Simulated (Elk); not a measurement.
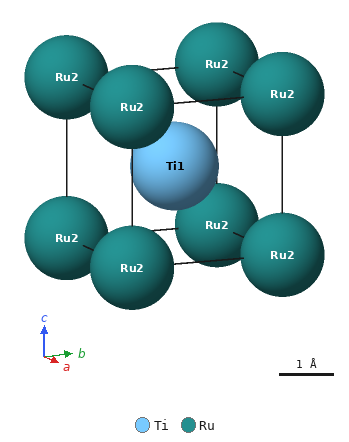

**Figure 1.** The input geometry (spheres-only view of the cell of the calculation, seen slightly off an axis; atoms are numbered from 1 in the order of the input).

Single-point calculation, with input and output: TiRu

The run: single-point calculation of TiRu (2 atoms in the cell). Method and program: DFT, LDA (Perdew-Wang), all-electron APW+lo, Dirac cores, scalar-relativistic bands; ground state, no spin polarisation (Elk 11.2.3 (patched build)).

The structure derives from an entry of the Crystallography Open Database.

Input (elk.in)
```
tasks
  0

xctype
  3

rgkmax
  7.5

gmaxvr
  14.0

lmaxapw
  9

lmaxo
  7

lmaxi
  2

nrmtscf
  1.5

lradstp
  4

nempty
  5

epspot
  1e-06

epsengy
  0.0001

maxscl
  150

swidth
  0.001

sppath
  './'

avec
  5.79579002423 0.00000000000 0.00000000000
  0.00000000000 5.79579002423 0.00000000000
  0.00000000000 0.00000000000 5.79579002423

atoms
  2
  'Ti.in'
  1
  0.500000000000 0.500000000000 0.500000000000   0.000 0.000 0.000
  'Ru.in'
  1
  0.000000000000 0.000000000000 0.000000000000   0.000 0.000 0.000

ngridk
  10 10 10
```

Launched with:
```bash
OMP_NUM_THREADS=1 elk
```

Standard output
```
┌─────────────────────────────────┐
│ Elk code version 11.2.3 started │
└─────────────────────────────────┘

┌──────────────────┐
│ Current task : 0 │
└──────────────────┘

Info(findsymcrys): atomic basis shift (lattice) :
  0.5000000000      0.5000000000      0.5000000000
See GEOMETRY.OUT for new atomic positions

┌──────────────────┐
│ Elk code stopped │
└──────────────────┘
```

INFO.OUT (set-up, first and last loops)
```
┌─────────────────────────┐
│ Elk code version 11.2.3 │
└─────────────────────────┘

All units are atomic (Hartree, Bohr, etc.)

┌─────────────────────────────────────────────────┐
│ Ground-state run starting from atomic densities │
└─────────────────────────────────────────────────┘

Lattice vectors :
   5.795790024       0.000000000       0.000000000
   0.000000000       5.795790024       0.000000000
   0.000000000       0.000000000       5.795790024

Reciprocal lattice vectors :
   1.084094710       0.000000000       0.000000000
   0.000000000       1.084094710       0.000000000
   0.000000000       0.000000000       1.084094710

Unit cell volume      :    194.6874376
Brillouin zone volume :    1.274094603

Muffin-tin inner radius fraction :   0.1000000000E-01

Nuclei treated as point charges

Species : 1 (Ti)
 parameters loaded from : Ti.in
 name : titanium
 nuclear charge    :   -22.00000000
 electronic charge :    22.00000000
 atomic mass :    87256.20317
 muffin-tin radius :    2.220000000
 number of radial points in muffin-tin :    749
 inner part over the whole radius :   0.9391977711E-02
 number on inner part of muffin-tin    :    529
 approximate nuclear radius :   0.6805665174E-04
 number of mesh points to nuclear radius :    259
 atomic positions (lattice), magnetic fields (Cartesian) :
  1 :   0.00000000  0.00000000  0.00000000    0.00000000  0.00000000  0.00000000

Species : 2 (Ru)
 parameters loaded from : Ru.in
 name : ruthenium
 nuclear charge    :   -44.00000000
 electronic charge :    44.00000000
 atomic mass :    184239.3393
 muffin-tin radius :    2.400000000
 number of radial points in muffin-tin :    897
 inner part over the whole radius :   0.9506052066E-02
 number on inner part of muffin-tin    :    641
 approximate nuclear radius :   0.8462081736E-04
 number of mesh points to nuclear radius :    333
 atomic positions (lattice), magnetic fields (Cartesian) :
  1 :   0.50000000  0.50000000  0.50000000    0.00000000  0.00000000  0.00000000

Total number of atoms per unit cell :    2
Total muffin-tin volume :    103.7355905
 ratio of muffin-tin to unit cell volume :   0.5328314543

Spin treatment :
 spin-unpolarised

Number of Bravais lattice symmetries :   48
Number of crystal symmetries         :   48
Crystal has inversion symmetry
Real symmetric eigensolver will be used

k-point grid :     10    10    10
k-point offset :    0.000000000       0.000000000       0.000000000
k-point set is reduced with full crystal symmetry group
Total number of k-points :       56

Muffin-tin radius times maximum |G+k| :    7.500000000
 using average radius
Maximum |G+k| for APW functions       :    3.246753247
Maximum (1/2)|G+k|²                   :    5.270703323
Maximum |G| for potential and density :    14.00000000
Constant for pseudocharge density :    8
 order of it for each species :   15  15
 order of it for pair densities of each species (exact exchange by exxq0 0: 16) :   10  12
Radial integration step length :    4

G-vector grid sizes :     27    27    27
Number of G-vectors :     9045

Maximum angular momentum used for
 APW functions            :    9
 outer part of muffin-tin :    7
 inner part of muffin-tin :    2

Total nuclear charge    :   -66.00000000
Total core charge       :    38.00000000
Total valence charge    :    28.00000000
Total excess charge     :    0.000000000
Total electronic charge :    66.00000000

Effective Wigner radius, rₛ :   0.8896826638

Number of empty states         :     10
Total number of valence states :     25
Total number of core states    :     38

Third-order local-orbitals added for an l without core states : T
Total number of local-orbitals :     36

Exchange-correlation functional :      3     0     0
 Perdew-Wang/Ceperley-Alder, Phys. Rev. B 45, 13244 (1992)
 gradient requirement :    0
 local density approximation (LDA)

Smearing type :    3
 Fermi-Dirac
Smearing width :   0.1000000000E-02
Effective electronic temperature (K) :    315.7750248

Mixing type :    3
 Broyden mixing, J. Phys. A: Math. Gen. 17, L317 (1984)

Kohn-Sham potential initialised from atomic data

┌──────────────────────────────┐
│ Self-consistent loop started │
└──────────────────────────────┘

┌─────────────────┐
│ Loop number : 1 │
└─────────────────┘

Energies :
 Fermi                       :     0.29480180657040
 sum of occupied eigenvalues :     -3195.4824267184
 electron kinetic            :      5559.7099005014
 core electron kinetic       :      5366.9272218264
 Coulomb                     :     -10770.455570765
 Coulomb potential           :     -8543.0308661814
 nuclear-nuclear             :     -726.28648574686
 electron-nuclear            :     -11566.861357089
 Hartree                     :      1522.6922720707
 Madelung                    :     -6498.9401376747
 xc potential                :     -212.16146103837
 exchange                    :     -163.23142412399
 correlation                 :     -5.9257840975534
 electron entropic           :    -0.58801743150258E-04
 total energy                :     -5379.9029372872

Charges :
 core                        :    38.00000000
 valence                     :    28.00000000
 interstitial                :    3.969481526
 muffin-tins (core leakage)
  species : 1 (Ti)
   atom 1                    :    20.35584527     ( -0.7383514617E-06)
  species : 2 (Ru)
   atom 1                    :    41.67467320     ( -0.9048887257E-06)
 total in muffin-tins        :    62.03051847
 total calculated charge     :    65.99972043
 total charge                :    66.00000000
 error                       :   0.2795735496E-03

[... loops left out ...]

┌──────────────────┐
│ Loop number : 17 │
└──────────────────┘

Energies :
 Fermi                       :     0.41183782649302
 sum of occupied eigenvalues :     -3191.8028183257
 electron kinetic            :      5568.5561512182
 core electron kinetic       :      5367.4055177344
 Coulomb                     :     -10778.321870565
 Coulomb potential           :     -8535.4570592388
 nuclear-nuclear             :     -726.28648574686
 electron-nuclear            :     -11590.620618257
 Hartree                     :      1538.5852334387
 Madelung                    :     -6510.5933409456
 xc potential                :     -224.90191030513
 exchange                    :     -163.78705681285
 correlation                 :     -5.9425391160017
 electron entropic           :    -0.29145989937077E-04
 total energy                :     -5379.4953444216

Charges :
 core                        :    38.00000000
 valence                     :    28.00000000
 interstitial                :    3.519902691
 muffin-tins (core leakage)
  species : 1 (Ti)
   atom 1                    :    20.04568053     ( -0.7385401535E-06)
  species : 2 (Ru)
   atom 1                    :    42.43441678     ( -0.9213384686E-06)
 total in muffin-tins        :    62.48009731
 total calculated charge     :    65.99964814
 total charge                :    66.00000000
 error                       :   0.3518604227E-03

┌──────────────────────────────┐
│ Self-consistent loop stopped │
└──────────────────────────────┘

Wrote STATE.OUT
```

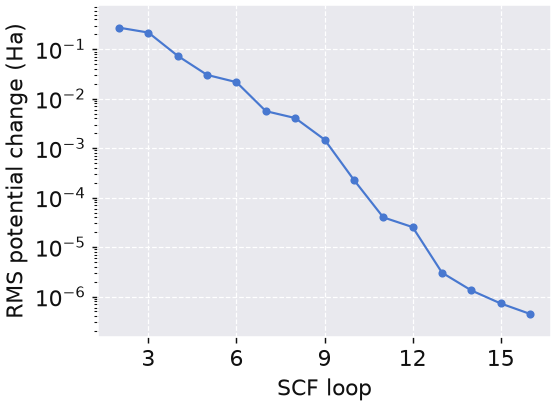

**Figure 2.** Convergence of the self-consistent field: RMS potential change against the SCF loop. The residual falls at every step.

Results in brief

```json
{"quantity": "outcome", "value": "converged"}
{"quantity": "space group (tolerance 0.01 Å)", "value": "Pm-3m (221)"}
{"quantity": "total energy", "value": "−5379.495344 hartree"}
{"quantity": "Fermi energy", "value": "0.411838 hartree"}
{"quantity": "hardware", "value": "1 thread of Intel Xeon (Granite Rapids), 64 GiB of memory available, shared host"}
{"quantity": "wall time", "value": "8.9 s"}
{"quantity": "peak memory", "value": "0.06 GiB"}
```
